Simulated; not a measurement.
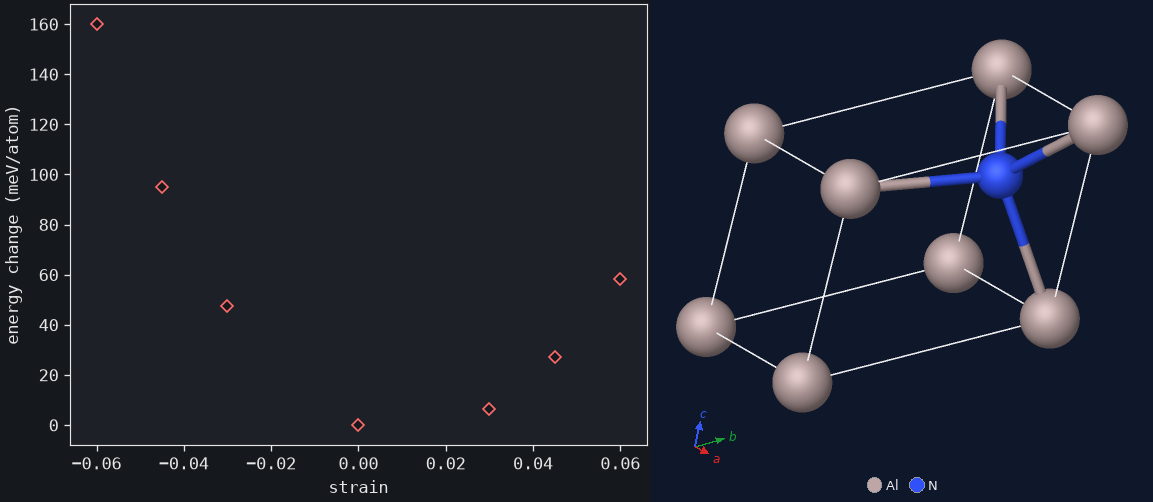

The picture above shows the energy change against strain for AlN, space group F-43m (No. 216). The cell is drawn beside the plot.

Starting cell:
```xyz
2
Lattice="0.0000 2.1840 2.1840 2.1840 0.0000 2.1840 2.1840 2.1840 0.0000" Properties=species:S:1:pos:R:3 pbc="T T T"
Al    0.0000    0.0000    0.0000
N     3.2760    3.2760    3.2760
```

Computed with an electronic-structure code: homogeneous strain of a crystal along one Voigt pattern with engineering shear, fractional coordinates fixed, by plane-wave density functional theory with PAW datasets, free energies less that of the undisturbed cell; scalar-relativistic. Level: PBE, no spin polarisation.

- wave cutoff: 420 eV
- k mesh: 10×10×10
- occupations: Gaussian
- smearing width: 0.05 eV
- k shift: (0, 0, 0) (mesh steps)
- start: as given
- strain pattern: (1, 1, 0, 0, 0, 0) (xx yy zz yz xz xy with engineering shear)

The points at strain −0.0150, 0.0150 and 0.0525 are left out of the plot. What values does the calculation give there?

| strain | energy change (meV/atom) |
| --- | --- |
| −0.0150 | 16 |
| 0.0150 | −3 |
| 0.0525 | 41 |

Limits of the calculation: reference crystal is not relaxed.

Timing: 10 of the runs behind this (PBE single point; inputs of 2 atoms) needed 0.73 to 2.6 s of wall time each (median 1.9 s), on one thread of Arm Neoverse V1 or Intel Xeon 6975P-C (Granite Rapids). The hosts were shared with other jobs. The program was a development build.
